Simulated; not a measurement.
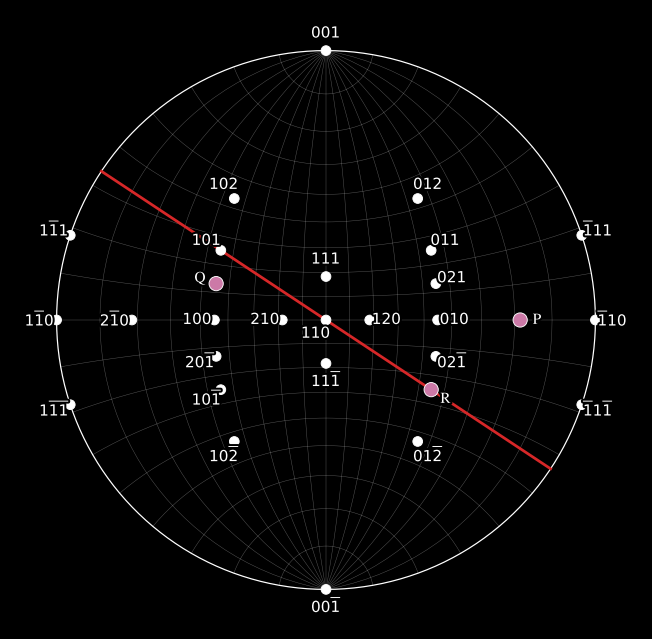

For LiInO2, a calculation's input that goes back to an entry of the Crystallography Open Database (an earlier step may have relaxed or displaced it): stereographic projection of plane normals (upper hemisphere) centred on (1 1 0). The drawing is computed from the coordinates (standard cell, symmetry found to 0.002 Å).

a = 4.378 Å, b = 4.378 Å, c = 9.348 Å, α = 90.00°, β = 90.00°, γ = 90.00°.

Index the poles marked P, Q, R.

P is (−1 2 0), 71.6° from the centre; Q is (2 0 1), 46.5° from the centre; R is (0 1 −1), 50.2° from the centre.

Which zone does the coloured great circle trace?

The zone [1 −1 −1]: its poles satisfy h − k − l = 0.

What is the angle between the normals of (−1 2 0) and (1 0 −2), and what are their d_hkl = 1/|g|?

109.1°; d = 1.958 Å and 3.195 Å.

The PBE single point behind this (16 atoms in its input) took 2.9 s on 4 threads of Arm Neoverse V1. The host was shared, and the program was a development build.
